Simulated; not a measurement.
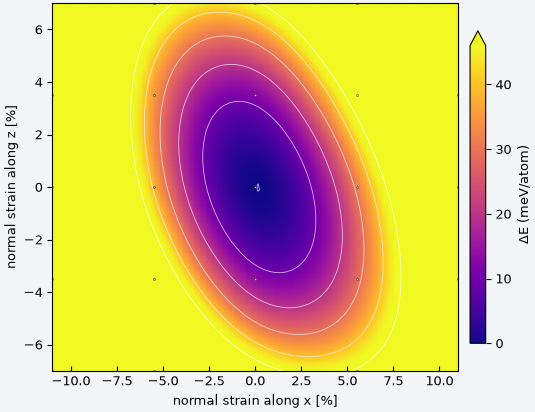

Ti (P6_3/mmc, No. 194; 2 atoms in the cell). 
- The energy is mapped over two homogeneous strains (x along [1 0 0], y along [1 2 0], z along [0 0 1] of the conventional cell).
- Coordinates scanned: (1) normal strain along x; (2) normal strain along z.
- Nothing is relaxed (fractional coordinates fixed).
- Grid: 5 × 5 points.
- Energies: meV/atom, counted from the lowest grid point.
- These are results of an electronic-structure code, DFT r2SCAN, scalar-relativistic, plane waves, PAW, not measurements. Settings: cutoff 520 eV, k-mesh 18×18×10 in the order of the run's cell vectors, cold smearing 0.05 eV, no spin polarisation.

In the figure: a smooth colour map with a few white contour lines, dots at the grid points, one colour for all values above the top of the scale. Between grid points the surface is interpolated.

Q: Where is the minimum, and how stiff is the crystal against these two strains (in GPa)?

A: The interpolated minimum is at 0.0 % and 0.0 %. Divided by the cell volume of 34.6 Å³, the second derivatives of the energy there are about 220 GPa along the first strain and 199 GPa along the second, with a cross term of about 76 GPa (clamped ions). Round the minimum the valley is somewhat tilted: raising normal strain along x shifts the best value of normal strain along z downwards (coupling k₁₂/√(k₁₁k₂₂) about 0.4).

Cost: the run behind this (2 atoms in its input) needed 11 min (wall time) on one thread of Arm Neoverse V2. Launch command: `dft run input.yaml --threads 1 --pin off --max-ram 2048MiB --backend cpu --events-out ev --progress --plain --runs-dir out`. The host was shared, and the program was a development build.
